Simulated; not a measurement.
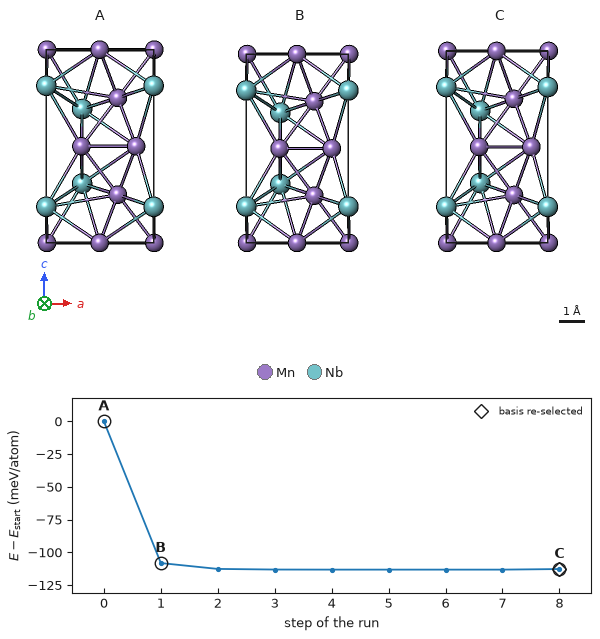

Frames of a relaxation of crystalline Mn₂Nb (set up in P-6m2) (coarse preliminary run), marked on the history of the run. The picture is a ball-and-stick view of the cell of the calculation, seen along the b axis.

These are results of an electronic-structure code, DFT PBE, scalar-relativistic, plane waves, PAW, not measurements. Settings: plane-wave cutoff 420 eV; k-point mesh 6 × 6 × 2; occupations gaussian; smearing width 0.1 eV; collinear spin; cell and atoms relaxed; force threshold 0.04 eV/Å; at most 70 steps.

Question: Describe the path.

Answer: After 7 accepted moves (8 points after the start) the energy has fallen by 113 meV per atom. The largest force component goes from 0.28 to 0.0005 eV/Å. Pressure: −16.00 GPa at the start and 0.00 GPa at the end. The SCF was repeated once at an unchanged geometry on a basis and grid sized afresh for the cell, which shifted the energy by 0.4 meV per atom at most. The largest moves relative to the cell, 0.038 Å, are those of Nb atoms. By element the largest moves are Nb 0.038 Å, Mn 0.015 Å. Cell: a = b 5.088 → 4.810 Å (−5.5 %), c 7.937 → 7.883 Å (−0.7 %). Volume −11.3 %. Among the contacts that change: Mn–Mn 2.499 → 2.336 Å, Mn–Nb 2.980 → 2.819 Å, Nb–Nb 3.089 → 2.944 Å, Mn–Mn 2.596 → 2.473 Å. The space group (tolerance 0.01 Å) goes from P-6m2 (No. 187) to P6_3/mmc (No. 194). The program noted that the starting moments weren't kept. Energy changes below include the shifts from bases selected anew. From step 0 to 1: Nb atoms move most (0.04 Å), volume −11.6 %, energy −108 meV per atom. From step 1 to 8: Nb atoms move most (0.04 Å), volume +0.4 %, energy −4.6 meV per atom.

Limits of the set-up: the k-point mesh may be coarse for a cell with partly filled bands.

The PBE cell relaxation behind this (12 atoms in its input) took 8.2 min of wall time on 4 threads of Intel Xeon Platinum 8259CL (Skylake/Cascade Lake). Command: `dft run input.yaml --threads 4 --pin off --max-ram 8192MiB --backend cpu --events-out ev --progress --plain --runs-dir out`. The host was shared, and the program was a development build.
